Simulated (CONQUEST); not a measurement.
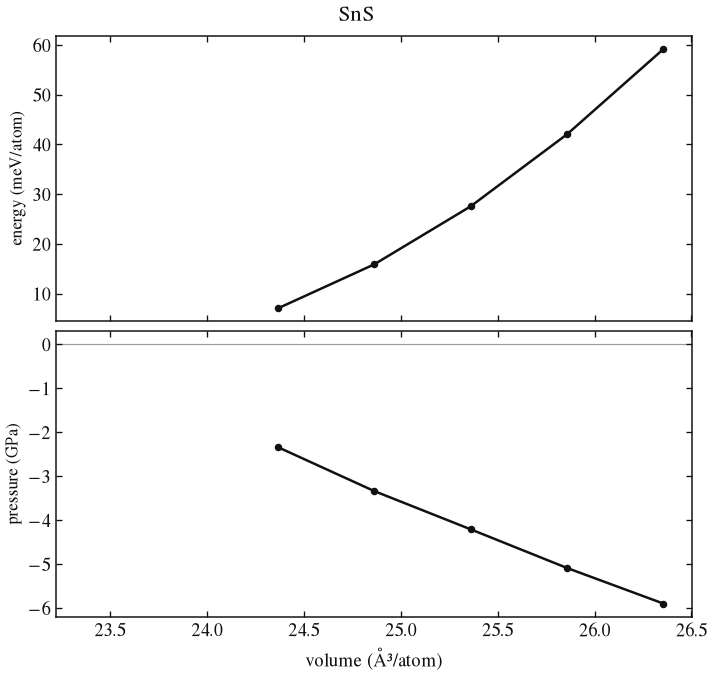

The picture above shows the energy and pressure against volume for SnS, space group Cmcm (No. 63).

Cell as given: a = 4.148 Å, b = 4.177 Å, c = 11.480 Å, α = 90.00°, β = 90.00°, γ = 90.00°; 8 atoms.

Method: DFT in numerical atomic orbitals with pseudopotentials, no spin polarisation; energies at scaled volumes of the given cell, shape and fractions fixed, counted from the fit's minimum, third-order Birch-Murnaghan fit (CONQUEST 1.3). Level: PBEsol.

```
         setting                             value
          k mesh                             7×7×3
     occupations                       Fermi–Dirac
  smearing width                           0.05 eV
      potentials              PseudoDojo NC PBEsol
program settings  basis DZP, grid points 40,40,108
```

The points at volume 23.37 Å³/atom and 23.87 Å³/atom are left out of the plot. What values does the calculation give there?

```csv
volume (Å³/atom),energy (meV/atom),pressure (GPa)
23.37,0.05,0.19
23.87,1.57,-1.16
```

Keep in mind: the fit and the printed pressures don't fully agree, or the minimum lies near the end of the range; shape and atomic fractions are frozen while scaling, which makes layered, chain and framework solids too stiff.

Time and hardware: the PBEsol equation of state behind this needed 6.3 min of wall time on one thread of Intel Xeon 6975P-C (Granite Rapids). The host was shared, so the time is rough.
